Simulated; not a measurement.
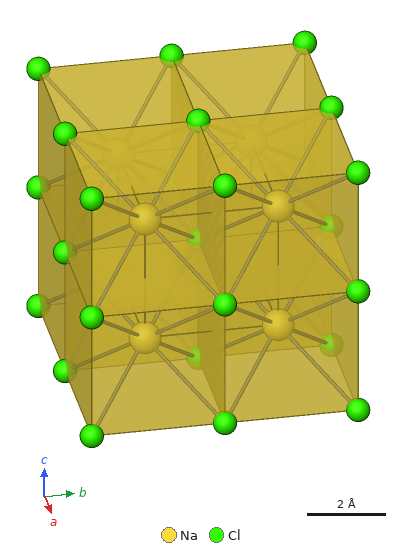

Reference structure: a symmetric starting cell of NaCl. Style: polyhedral. Shown: the cell of the calculation, from a free direction.

The calculation used DFT PBEsol, scalar-relativistic, plane waves, PAW. Set-up: plane-wave cutoff 420 eV; k-point mesh 6 × 6 × 6; occupations gaussian; smearing width 0.02 eV; no spin polarisation.

The variant: The cell is strained by +3.0 % along b and +1.5 % across it (volume +6.2 %), the atoms keeping their fractional coordinates. No relaxation follows. The starting cell wasn't computed here and needn't be at equilibrium, so the pressure needn't be due to the change alone.

Question: Predict the response.

Answer: Among the bonded contacts that change: Cl–Na 3.033 → 3.095 Å. The space group (tolerance 0.01 Å) goes from Pm-3m (No. 221) to P4/mmm (No. 123). The pressure is −2.4 GPa (not all of it need come from the change, since the unchanged cell can be under pressure at this level too). The principal stresses (compression positive) are −3.0 GPa along b and −2.1 GPa across it. All forces vanish by symmetry.

The changed structure in the same view:

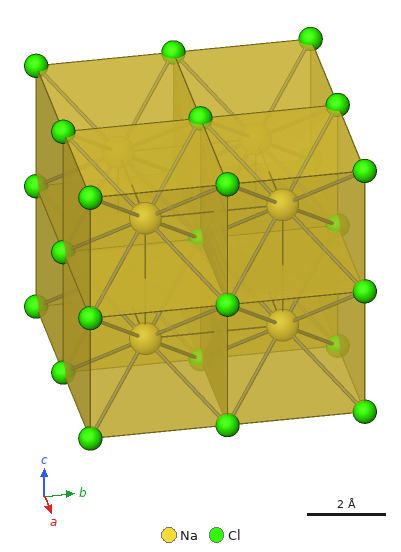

Cost: the PBEsol single point behind this (2 atoms in its input) took 1.5 s of wall time on one thread (processor not recorded). The program was a development build.
